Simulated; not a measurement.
# Single-point calculation of MoSi2 (part 2 of 2)

Continued. System: MoSi2 (P6₂22, 9 atoms in the cell). Method: DFT, r2SCAN, plane waves, PAW, no spin polarisation; cutoff 500 eV, 6×6×4 k-mesh, Fermi–Dirac smearing of 0.02 eV. The structure derives from a Materials Project entry. The geometry comes from this level: r2SCAN.

**File bands.tsv, continued**
```
3.527588	-63.129579	-63.113068	-63.113068	-36.712703	-36.701377	-36.701377	-36.606543	-36.606543	-36.580632	-36.490792	-36.490792	-36.449195	-11.716802	-11.716802	-11.412542	-10.257953	-10.257953	-8.829101	-6.477852	-6.229635	-6.229635	-5.303797	-4.109278	-4.109278	-3.582158	-3.582158	-3.479803	-3.427505	-1.996531	-1.996531	-1.626286	-1.626286	-0.685976	0.695675	1.235539	1.235539	1.901565	1.901565	2.073863
3.984478	-63.129709	-63.118616	-63.107493	-36.724725	-36.694694	-36.659941	-36.655426	-36.591440	-36.572464	-36.500305	-36.486739	-36.449252	-12.201689	-11.856235	-11.627308	-10.828819	-8.887195	-7.718074	-6.813257	-6.255698	-6.017028	-5.174633	-4.620646	-4.109269	-3.634063	-3.474891	-3.266528	-3.242180	-3.223743	-2.885115	-2.112126	-1.353892	-0.077891	0.613569	1.152560	1.446640	1.463239	1.749131	2.338263
4.462136	-63.129803	-63.118619	-63.107403	-36.725026	-36.697900	-36.658382	-36.640839	-36.611980	-36.549457	-36.508489	-36.502002	-36.440981	-12.807785	-12.141729	-10.290612	-10.257062	-9.443811	-8.220142	-6.770900	-6.335865	-5.413673	-5.393146	-4.853367	-4.688431	-4.098745	-3.556903	-3.482475	-3.272203	-2.453100	-2.322115	-1.698821	-1.175355	-0.755463	0.077891	0.774813	0.920430	1.399112	2.100640	2.298840
```

**File rho_z.tsv**
```
# z_ang	rho[e/angstrom^3]
# format = dft-planar-average/11
# lattice	4.584021685	-0.000000000	0.000000000
# lattice	-2.292010843	3.969879231	0.000000000
# lattice	0.000000000	0.000000000	6.577074234
# sites	9
# site	14	-1.165273867	3.319357335	5.480895195
# site	14	1.126736976	0.650521896	1.096179039
# site	14	2.292010843	2.668835439	3.288537117
# site	14	3.457284710	0.650521896	5.480895195
# site	14	1.165273867	3.319357335	1.096179039
# site	14	0.000000000	1.301043792	3.288537117
# site	42	2.292010843	-0.000000000	3.288537117
# site	42	-1.146005421	1.984939616	1.096179039
# site	42	1.146005421	1.984939616	5.480895195
0.000000	3.053245e-1
0.137022	3.166530e-1
0.274045	3.552240e-1
0.411067	4.279240e-1
0.548090	5.314770e-1
0.685112	6.474375e-1
0.822134	7.485937e-1
0.959157	8.136895e-1
1.096179	8.354940e-1
1.233201	8.136895e-1
1.370224	7.485937e-1
1.507246	6.474375e-1
1.644269	5.314770e-1
1.781291	4.279240e-1
1.918313	3.552240e-1
2.055336	3.166530e-1
2.192358	3.053245e-1
2.329380	3.166530e-1
2.466403	3.552240e-1
2.603425	4.279240e-1
2.740448	5.314770e-1
2.877470	6.474375e-1
3.014492	7.485937e-1
3.151515	8.136895e-1
3.288537	8.354940e-1
3.425559	8.136895e-1
3.562582	7.485937e-1
3.699604	6.474375e-1
3.836627	5.314770e-1
3.973649	4.279240e-1
4.110671	3.552240e-1
4.247694	3.166530e-1
4.384716	3.053245e-1
4.521739	3.166530e-1
4.658761	3.552240e-1
4.795783	4.279240e-1
4.932806	5.314770e-1
5.069828	6.474375e-1
5.206850	7.485937e-1
5.343873	8.136895e-1
5.480895	8.354940e-1
5.617918	8.136895e-1
5.754940	7.485937e-1
5.891962	6.474375e-1
6.028985	5.314770e-1
6.166007	4.279240e-1
6.303029	3.552240e-1
6.440052	3.166530e-1
```

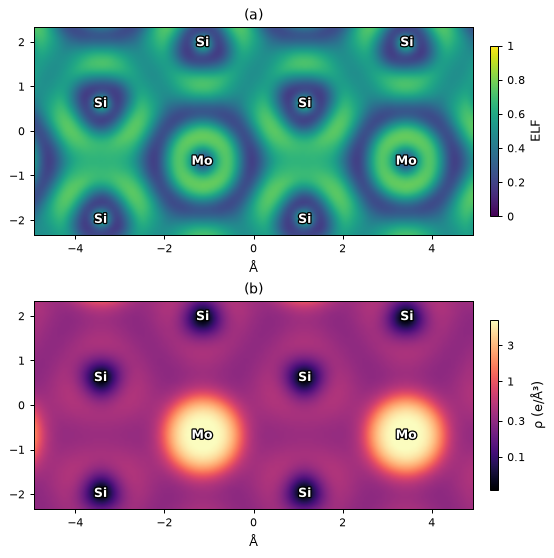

*(a) electron localisation function; (b) valence electron density on the (001) plane of the conventional cell.*

The section cuts through Si and Mo sites. Si–Si (2.60 Å): ρ is about 0.35 e/Å³ halfway, a local maximum along the line; the ELF peaks at about 0.70 between the atoms. Si–Mo (2.64 Å): ρ at the midpoint is about 0.39 e/Å³; the ELF is about 0.40 at the midpoint. Si–Si (2.67 Å): the density is about 0.3 e/Å³ at the midpoint, a local maximum along the line; the ELF is about 0.50 at the midpoint. Away from the nuclei the density in this plane falls to 0.29 e/Å³ at its lowest. The strong features right at Mo lie inside the PAW spheres (semicore, d or f shells) and say nothing about bonding. The plotted fields are those of the smooth pseudo-waves, so they aren't physical inside the PAW spheres.

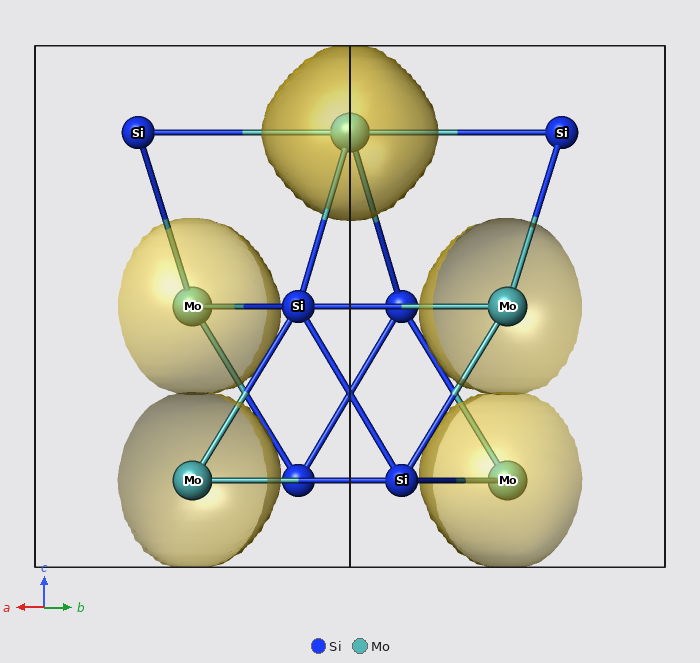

*Isosurface of the valence charge density (pseudo) at 0.5 e/Å³ (yellow), seen along [110]. Sticks mark near contacts. The outline is the cell set on symmetry axes.*

At this value the density breaks into separate islands; it holds about 50 % of the electrons treated as valence (semicore included). It is pinched off along the Si–Si (2.55 Å), Si–Mo (2.57 Å), Si–Si (2.60 Å) and Si–Mo (2.64 Å) contacts. On the grid the lowest density along these lines, outside the cores, is 0.38 e/Å³ (Si–Si, 2.55 Å), 0.42 e/Å³ (Si–Mo, 2.57 Å), 0.35 e/Å³ (Si–Si, 2.60 Å) and 0.39 e/Å³ (Si–Mo, 2.64 Å).

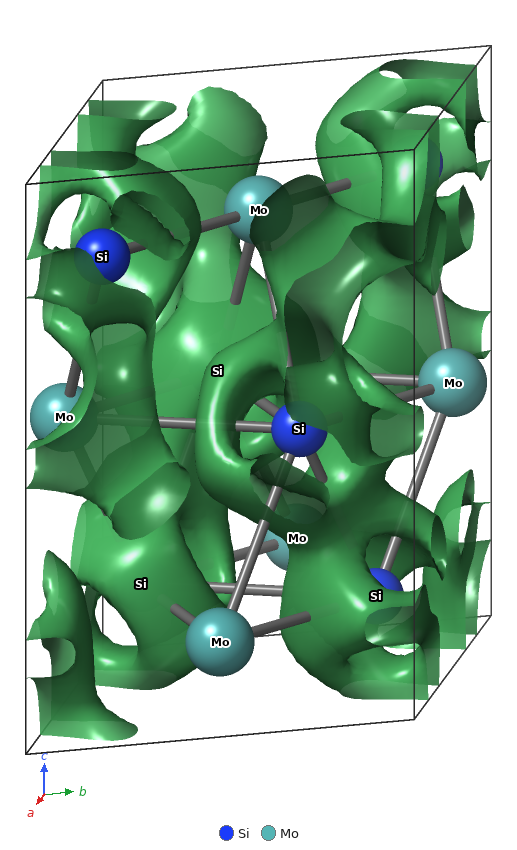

*Isosurface of the ELF at 0.6 (green), seen slightly off an axis. Core shells and regions of very low density are left out. Sticks mark near contacts. The outline is the cell set on symmetry axes.*

The ELF exceeds this value in channels that run through the cell in one direction, counted in one cell of 9 atoms.  Values along some short contacts: Si–Si (2.55 Å): the ELF peaks at about 0.70 between the atoms. Si–Mo (2.57 Å): the ELF is about 0.40 at the midpoint.

The run was set up as follows.

**Input file**
```yaml
crystal:
  lattice:
    - [4.5840216855, 0.0, 0.0]
    - [-2.2920108427, 3.9698792311, 0.0]
    - [0.0, 0.0, 6.5770742344]
  atoms:
    - { symbol: Si, position: [0.1638644045, 0.8361355955, 0.8333333333] }
    - { symbol: Si, position: [0.327728809, 0.1638644045, 0.1666666667] }
    - { symbol: Si, position: [0.8361355955, 0.672271191, 0.5] }
    - { symbol: Si, position: [0.8361355955, 0.1638644045, 0.8333333333] }
    - { symbol: Si, position: [0.672271191, 0.8361355955, 0.1666666667] }
    - { symbol: Si, position: [0.1638644045, 0.327728809, 0.5] }
    - { symbol: Mo, position: [0.5, 0.0, 0.5] }
    - { symbol: Mo, position: [0.0, 0.5, 0.1666666667] }
    - { symbol: Mo, position: [0.5, 0.5, 0.8333333333] }
kpoints:
  mp_grid: { grid: [6, 6, 4] }
  band_path:
    path:
      - [0.0, 0.0, 0.0]
      - [0.5, 0.0, 0.0]
      - [0.3333333333, 0.3333333333, 0.0]
      - [0.0, 0.0, 0.5]
      - [0.5, 0.0, 0.5]
      - [0.3333333333, 0.3333333333, 0.5]
      - [0.0, 0.5, 0.5]
      - [0.0, 0.5, 0.0]
    npoints: 1
hamiltonian:
  xc: r2scan
scf:
  occupations: { method: fermi_dirac, width: 0.02 }
  n_extra_bands: 6
output:
  forces: true
  stress: true
  eigenvalues: true
  write_density: true
  write_potential: true
  elf: true
  volumetric_format: npy
```

Run as:
```bash
dft run input.yaml --threads 4 --pin off --max-ram 7372MiB --backend cpu --events-out ev --progress --plain --runs-dir out
```

**Summary**

| quantity | value |
| --- | --- |
| outcome | converged |
| space group (tolerance 0.01 Å) | P6₂22 (180) |
| electrons treated | 66 |
| free energy | −18741.1575 eV |
| Fermi energy | 16.746 eV |
| band gap | 0.16 eV |
| pressure | 0.00 GPa |
| largest force (length of the vector) | 0.002 eV/Å |
| hardware | 4 threads of Arm Neoverse V2, 24 GiB of memory available, shared host |
| wall time | 6.8 s (CPU time 25 s) |
| peak memory | 0.65 GiB |
